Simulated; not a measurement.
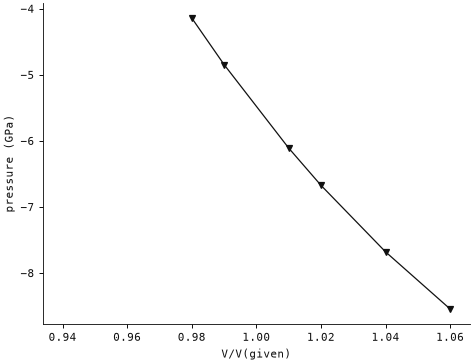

The picture above shows the pressure against V/V(given) for Zn, space group P6_3/mmc (No. 194).

Cell as given: a = 2.665 Å, b = 2.665 Å, c = 4.947 Å, α = 90.00°, β = 90.00°, γ = 120.00°; 2 atoms.

Method: periodic Kohn-Sham DFT of a crystal at fixed atoms, scaled to the stated factor times the given cell; pressure positive in compression. Level: PBEsol.

```
       setting            value
        method  frozen-core PAW
    relativity           scalar
        k mesh          16×16×8
   occupations      Fermi–Dirac
smearing width          0.03 eV
   wave cutoff           420 eV
       PAW set           soft_2
```

V(given) is 15.21 Å³/atom.

The points at V/V(given) 0.94 and 0.96 are left out of the plot. What values does the calculation give there?

```json
{"V/V(given)": "0.94", "pressure (GPa)": "-0.784"}
{"V/V(given)": "0.96", "pressure (GPa)": "-2.577"}
```

Limits of the calculation: PAW files made with PBE; no gap: field gradients move with the k mesh; the volumes run don't bracket the minimum of the energy, so any equilibrium value is extrapolated; the atomic fractions, and in a volume scan the shape, are frozen while scaling, which makes layered, chain and framework solids too stiff.

Time and hardware: 8 timed runs behind this (inputs of 2 atoms) took 3.9 to 6 s of wall time each (median 4.7 s), on one thread of Arm Neoverse V2. Launch command: `dft run input.yaml --threads 1 --pin off --max-ram 3072MiB --backend cpu --events-out ev --progress --plain --runs-dir out`. The hosts were shared with other jobs. The program was a development build.
